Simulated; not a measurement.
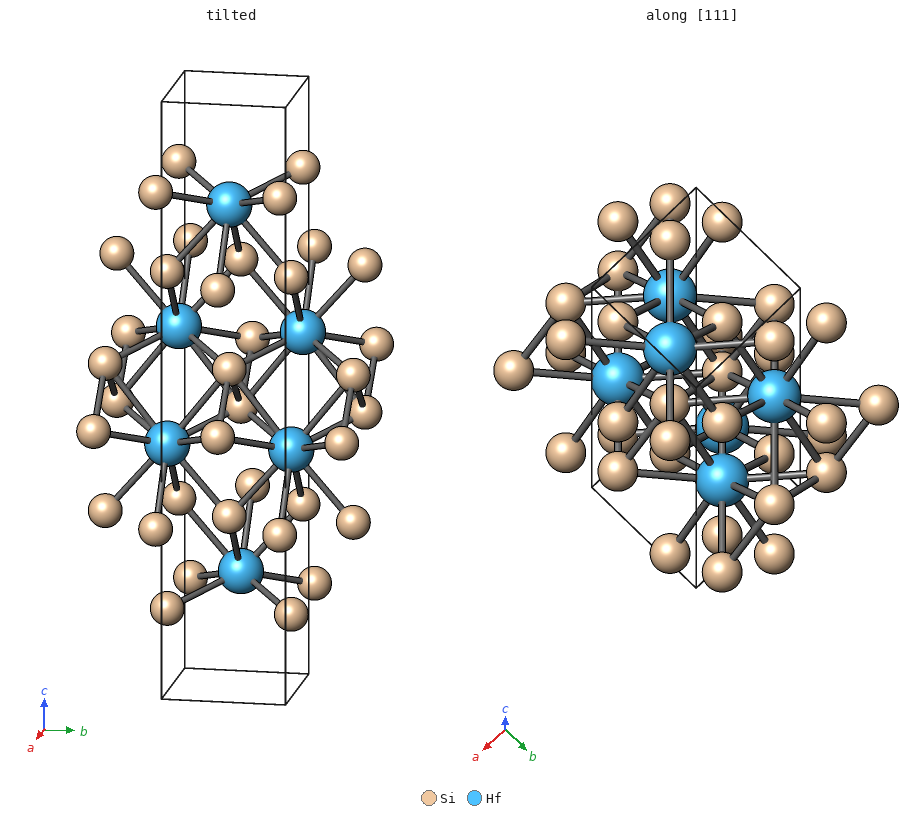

Structure drawing (ball-and-stick), viewed slightly off an axis and along [111]. One conventional unit cell is framed, with atoms on its boundary repeated. Some atoms of the next cells are drawn as well. Cell: a = 3.660 Å, b = 3.683 Å, c = 18.008 Å, α = 90.00°, β = 90.00°, γ = 90.00°.

- The material is HfSi$_{2}$.
- Symmetry: Pmma (No. 51), primitive orthorhombic lattice.
- Content of the cell: 4 Hf, 8 Si (Z = 4).

The structure was taken from a structure based on an entry of the Crystallography Open Database, from which, or from its relaxed cell, a slab was cut. Earlier steps of the study, as a rule a relaxation of our own, may have changed the cell and positions, so they can lie some per cent off the listed ones. It was the input of a calculation with the program.

The PBE single point behind this (12 atoms in its input) took 37 s of wall time on one thread of Intel Xeon 6975P-C (Granite Rapids), with a peak memory of 0.79 GiB. The host was shared, and the program was a development build.
